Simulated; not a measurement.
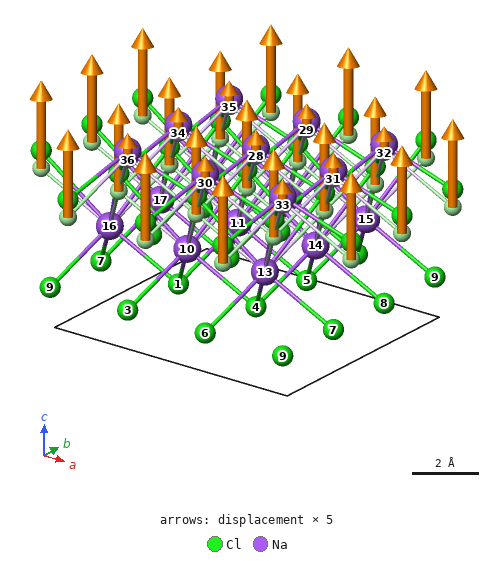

This is a constrained relaxation of a slab of composition NaCl (cut from the Fm-3m phase). The starting structure is drawn faded, the final one solid; orange arrows show the displacements, 5 times their true length.

The picture is a ball-and-stick view of the cell of the calculation, outlined in the plane, without the vacuum (origin shifted), seen slightly off an axis.

Case: clean slab, lower planes held. The slab is the (1 1 1) face of NaCl. 18 atoms are held fixed.

Level of theory: DFT PBE+D3(BJ), scalar-relativistic, plane waves, PAW. Settings: plane-wave cutoff 420 eV; k-point mesh 2 × 2 × 1; occupations gaussian; smearing width 0.05 eV; no spin polarisation; dipole correction; atoms relaxed in a fixed cell; force threshold 0.03 eV/Å; at most 70 steps.

**Which element moves most?**

Chlorine: up to 0.55 Å, against 0.14 Å for sodium.

**Describe the change and its energy.**

Over 4 geometry steps the energy falls by 2.028 eV per cell of the calculation. Largest force component left free by the constraints: 1 eV/Å at the start, 0.0028 eV/Å at the end. The largest moves, 0.55 Å, are those of Cl atoms. By element the largest moves are Cl 0.55 Å, Na 0.14 Å. The cell stays as it was. Near-neighbour distances that change, for instance: Cl–Na 2.788 → 3.138 Å, Cl–Na 2.788 → 2.574 Å. Among the angles between lasting bonds that change: Na–Cl–Na 180.0° → 164.3°, Cl–Na–Cl 90.0° → 77.8°, Na–Cl–Na 90.0° → 77.8°.

Cost: the PBE+D3(BJ) relaxation behind this (36 atoms in its input) took 67 s (wall time) on 4 threads of Intel Xeon Platinum 8488C (Sapphire Rapids), with a peak memory of 4.2 GiB. Command: `dft run input.yaml --threads 4 --pin off --max-ram 12288MiB --backend cpu --events-out ev --progress --plain --runs-dir out`. The host was shared, so the time is rough. The program was a development build.
